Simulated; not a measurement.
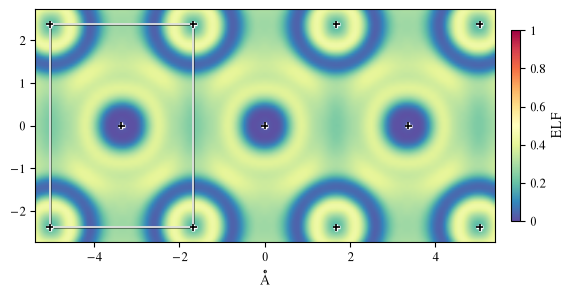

The electron localisation function on a plane through atoms (crosses mark nuclei in the plane).

All numbers below come from an electronic-structure code, DFT PBEsol, scalar-relativistic, plane waves, PAW.

Candidates:
A. TiSb, a = 3.99 Å, b = 3.99 Å, c = 6.19 Å, α = 90.00°, β = 90.00°, γ = 120.00°. Space group P6₃/mmc; computed without spin polarisation.
B. BePd, a = 2.85 Å, b = 2.85 Å, c = 2.74 Å, α = 90.00°, β = 90.00°, γ = 90.00°. Space group P4/mmm; changed on purpose from its base cell (biaxial strain in the a-b plane, c and atoms relaxed: +2.0 %); computed pressure about −3 GPa in this cell.
C. MgTl, a = 3.36 Å, b = 3.36 Å, c = 3.36 Å, α = 90.00°, β = 90.00°, γ = 90.00°. Space group Pm-3m; computed pressure about 15 GPa in this cell; computed without spin polarisation.

**Which system is this?**

Candidate C: MgTl on the (11̄0) plane of the conventional cell, which holds Mg and Tl. Mg–Tl (2.91 Å): the ELF is about 0.40 at the midpoint.

Run times: 3 timed runs behind this (inputs of 2 to 4 atoms) took 6.5 to 86 s of wall time each, on one thread of Arm Neoverse V1 or Arm Neoverse V2. The hosts were shared, so the times are rough. The program was a development build.
